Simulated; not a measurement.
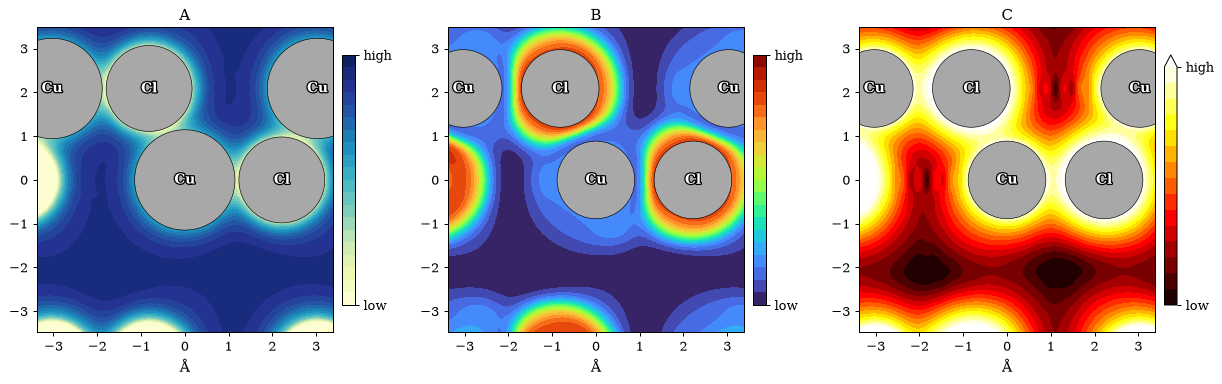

CuCl: 3 fields on the (110) plane of the conventional cell, with unlabelled colour scales. Grey discs cover the atomic cores.

Space group P6₃mc; computed pressure about 2 GPa in this cell; computed without spin polarisation.

Computed with DFT, LDA, PAW with the program's default frozen-core files, scalar-relativistic; relaxation of cell and atoms.

```xyz
4
Lattice="3.6186 0.0000 0.0000 -1.8093 3.1338 0.0000 0.0000 0.0000 6.0633" Properties=species:S:1:pos:R:3 pbc="T T T"
Cu    0.0000    2.0892    0.0589
Cu    1.8093    1.0446    3.0906
Cl    0.0000    2.0892    2.2754
Cl    1.8093    1.0446    5.3071
```

Q: Match the panels to the quantities (electron localisation function, electrostatic potential energy of an electron and valence pseudo-density).

A: Panel A: electrostatic potential energy of an electron (low next to the atoms, rising into the space between them). Panel B: electron localisation function. Panel C: valence pseudo-density.

Timing: the LDA relaxation behind this (4 atoms in its input) took 15 s of wall time on one thread of Intel Xeon 6975P-C (Granite Rapids), with a peak memory of 0.39 GiB. The host was shared, and the program was a development build.
